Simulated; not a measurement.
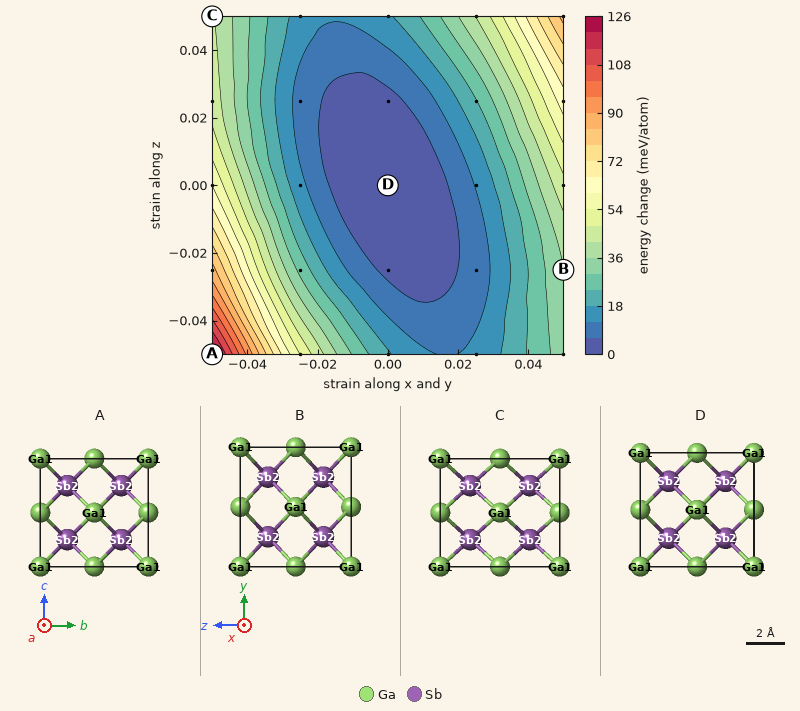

A crystal of GaSb (F-43m): the cell is strained equally along x and y and separately along z, with the atoms kept at their fractional coordinates. x, y and z are the Cartesian axes of the input. The map is interpolated between the computed points (dots). The lettered frames are marked on it. The picture is a ball-and-stick view of the conventional cell (4 times the calculation's cell), seen along the a axis. Lengths and directions refer to the drawn axes.

All numbers below come from DFT PBEsol, scalar-relativistic, plane waves, PAW. Set-up: plane-wave cutoff 420 eV; k-point mesh 18 × 18 × 18; occupations gaussian; smearing width 0.15 eV; no spin polarisation. Energies (free energies at the smearing named) are counted from the relaxed crystal.

Describe the energy landscape.

Answer. In pairs of (strain along x and y; strain along z): the lowest computed point lies at (0.000, 0.000) (0.0 meV/atom), the highest at (−0.050, −0.050) (125.5 meV/atom). The valley is tilted: raising the in-plane strain is made harder by raising the strain along z. Over the ranges scanned the energy rises more along the first axis, the in-plane strain. The pressure runs from −5.3 GPa at (0.050, 0.050) to 11.4 GPa at (−0.050, −0.050). The frames lie at A (−0.050, −0.050): 125.5 meV/atom, B (0.050, −0.025): 36.0 meV/atom, C (−0.050, 0.050): 42.7 meV/atom, D (0.000, 0.000): 0.0 meV/atom.

Cost: 25 of the runs behind this (PBEsol single point; inputs of 2 atoms) took 3.5 to 15 s of wall time each (median 9.3 s), on 2 threads of Intel Xeon 6975P-C (Granite Rapids). Launch command: `dft run input.yaml --threads 2 --pin off --max-ram 5120MiB --backend cpu --events-out ev --progress --plain --runs-dir out`. The hosts were shared, and the program was a development build.
